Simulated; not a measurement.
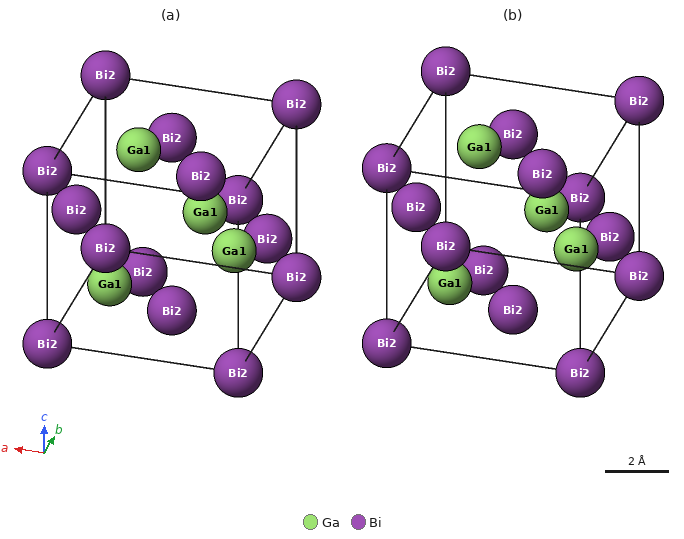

The structure of solid GaBi (built on the database_216 type) before (left) and after (right) a relaxation, at one scale.

A spheres-only model of the conventional cell (4 times the calculation's cell), seen from a free direction. Lengths and directions refer to the drawn axes.

Case: structure listed in a database for this formula (F-43m, No. 216).

Computed with DFT PBE, scalar-relativistic, plane waves, PAW.

Input
```yaml
crystal:
  lattice:
    - [0.0, 3.18266425, 3.18266425]
    - [3.18266425, 0.0, 3.18266425]
    - [3.18266425, 3.18266425, 0.0]
  atoms:
    - { symbol: Ga, position: [0.25, 0.25, 0.25] }
    - { symbol: Bi, position: [0.0, 0.0, 0.0] }
basis:
  ecutwfc: 420
kpoints:
  mp_grid: { grid: [16, 16, 16] }
hamiltonian:
  xc: pbe
scf:
  occupations: { method: gaussian, width: 0.1 }
output:
  forces: true
  stress: true
  eigenvalues: true
relax:
  adjacent_minimum: "off"
  f_tol: 0.01
  max_steps: 80
  cell: { stress_tol: 0.05 }
```

Command:
```bash
dft run input.yaml --threads 1 --pin off --max-ram 2560MiB --backend cpu --events-out ev --progress --plain --runs-dir out
```

Question: Summarise the run.

Answer: No atom moves by more than 0.005 Å relative to the cell. Cell: a = b = c 6.365 → 6.452 Å (+1.4 %). Volume +4.2 %. Near-neighbour distances that change, for instance: Ga1–Bi2 2.756 → 2.794 Å. The space group stays F-43m (No. 216). After 2 accepted moves (3 points after the start) the energy has fallen by 6.1 meV per atom. All forces vanish by symmetry, so only the cell relaxes. The pressure goes from 1.56 to −0.04 GPa. The SCF was repeated once at an unchanged geometry on a basis and grid sized afresh for the cell, which shifted the energy by 0.2 meV per atom at most. The run took 85 s on 1 thread of Arm Neoverse V2, with other jobs on the host, peak memory 0.49 GiB.
